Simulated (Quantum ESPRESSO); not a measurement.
## A series of single points on GdBi

System: GdBi (Fm-3m, 2 atoms in the cell).
Method: Kohn-Sham DFT of a periodic cell, PBEsol, SSSP 1.3 efficiency PBE, spin-polarised (Quantum ESPRESSO 7.5).

The 7 runs differ only in the geometry, by an even scaling of the cell at fixed fractional positions. The structure derives from a Materials Project entry.

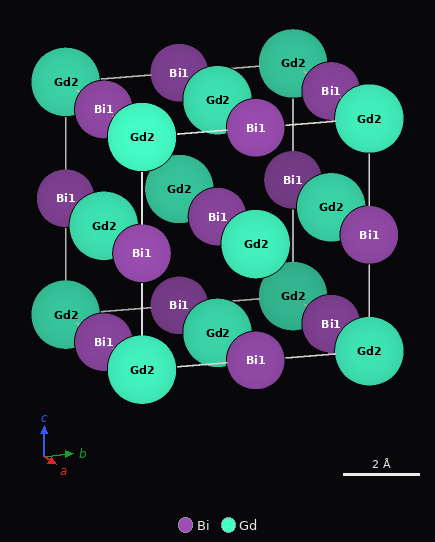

Figure 1. The structure of run 4 (spheres-only view of the cell 4 times as large as that of the calculation, set on its symmetry axes, seen slightly off an axis; atoms are numbered from 1 in the order of the input). An atom can appear more than once, as a periodic image.

## Input of run 4
```
&CONTROL
  calculation = 'scf'
  prefix = 'pwscf'
  outdir = './tmp'
  pseudo_dir = './pseudo'
  tstress = .true.
  disk_io = 'nowf'
/
&SYSTEM
  ibrav = 0
  nat = 2
  ntyp = 2
  ecutwfc = 55
  ecutrho = 440
  nbnd = 27
  input_dft = 'pbesol'
  occupations = 'smearing'
  smearing = 'fd'
  degauss = 0.00367493
  nspin = 2
  starting_magnetization(1) = 0
  starting_magnetization(2) = 0.3889
/
&ELECTRONS
  conv_thr = 4d-10
  electron_maxstep = 120
  mixing_beta = 0.3
/
ATOMIC_SPECIES
Bi   208.9804 Bi_pbe_v1.uspp.F.UPF
Gd   157.2500 Gd.paw.z_18.atompaw.wentzcovitch.v1.2.upf
CELL_PARAMETERS angstrom
   0.0000000000    3.1941487437    3.1941487437
   3.1941487437    0.0000000000    3.1941487437
   3.1941487437    3.1941487437    0.0000000000
ATOMIC_POSITIONS crystal
Bi     0.5000000000    0.5000000000    0.5000000000
Gd     0.0000000000    0.0000000000    0.0000000000
K_POINTS automatic
7 7 7 0 0 0
```

Command:
```bash
OMP_NUM_THREADS=1 mpirun -n 2 pw.x -nk 2 -in pw.in > pw.out
```

Run 3 differs from it as follows:
```diff
-   0.0000000000    3.1941487437    3.1941487437
-   3.1941487437    0.0000000000    3.1941487437
-   3.1941487437    3.1941487437    0.0000000000
+   0.0000000000    3.1727108579    3.1727108579
+   3.1727108579    0.0000000000    3.1727108579
+   3.1727108579    3.1727108579    0.0000000000
```

## Results, with one run withheld

| run | volume per atom (Å³) | free energy per atom, from the lowest run given (meV) | pressure (GPa) |
| --- | --- | --- | --- |
| 1 | 30.633 | 1.70 | 0.95 |
| 2 | 31.285 | 0.00 | −0.27 |
| 3 | 31.937 | ? | ? |
| 4 | 32.589 | 10.10 | −2.32 |
| 5 | 33.240 | 21.01 | −3.19 |
| 6 | 33.892 | 35.20 | −3.92 |
| 7 | 34.544 | 52.41 | −4.65 |

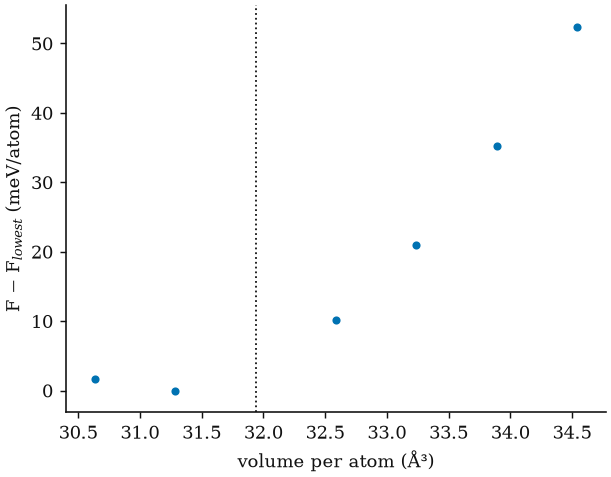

Figure 2. Free energy per atom of the runs given; the dotted line marks run 3.

What should run 3 give?

A cubic polynomial in V^(−2/3) (the Birch–Murnaghan form), fitted to the 6 runs given, misses them by at most 0.02 meV per atom. With x = V^(−2/3) − 0.09789 Å⁻², it reads F = 10.996 − 7246.2 x + 1.1793e+06 x² + 2.5277e+06 x³ (meV per atom). At run 3 it gives 2.96 meV per atom, and the run itself gives 2.97. The slope of the fit gives a pressure −dF/dV of −1.26 GPa there, and the run prints −1.36 GPa. The two needn't agree exactly: the fit is approximate, and the printed stress carries an error of its own. The fit has its minimum at 31.186 Å³ per atom, where V d²F/dV² gives 55.9 GPa: the bulk modulus at this level, since symmetry fixes the shape and the positions.

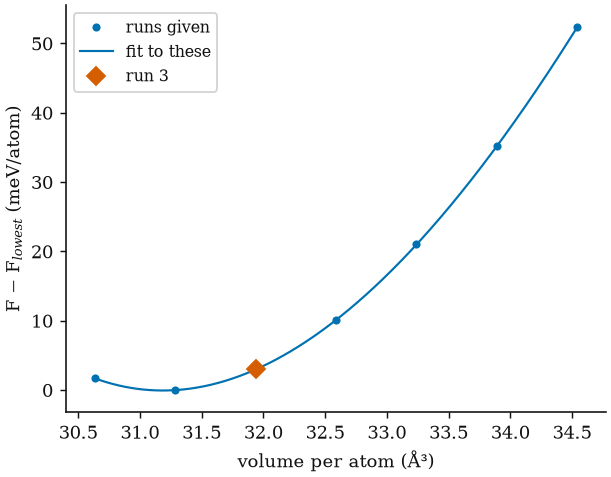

Figure 3. The fit and the withheld run.

## Some lines of the output (run 3)
```
[...]
     total energy              =    -861.32508314 Ry
     total energy              =    -861.32466662 Ry
     total energy              =    -861.32499402 Ry
     total energy              =    -861.32493150 Ry
     total energy              =    -861.32494192 Ry
     total energy              =    -861.32494581 Ry
     total energy              =    -861.32494583 Ry
     total energy              =    -861.32494609 Ry
     total energy              =    -861.32494610 Ry
     the Fermi energy is    11.5564 ev
!    total energy              =    -861.32494611 Ry
     The total energy is F=E-TS. E is the sum of the following terms:
     Computing stress (Cartesian axis) and pressure
          total   stress  (Ry/bohr**3)                   (kbar)     P=      -13.57
```

Notes: Further notes kept with the run: potentials made for another functional. Notes on the run: negative rho. Points of doubt noted for this run: potentials made for another functional. Spin–orbit coupling is left out, which matters for Bi.

Time and hardware: 7 timed runs behind this (PBEsol single point; inputs of 2 atoms) needed 78 s to 2.3 min of wall time each (median 2 min), on 2 MPI ranks of Intel Xeon 6975P-C (Granite Rapids). The hosts were shared with other jobs, which can slow a run.
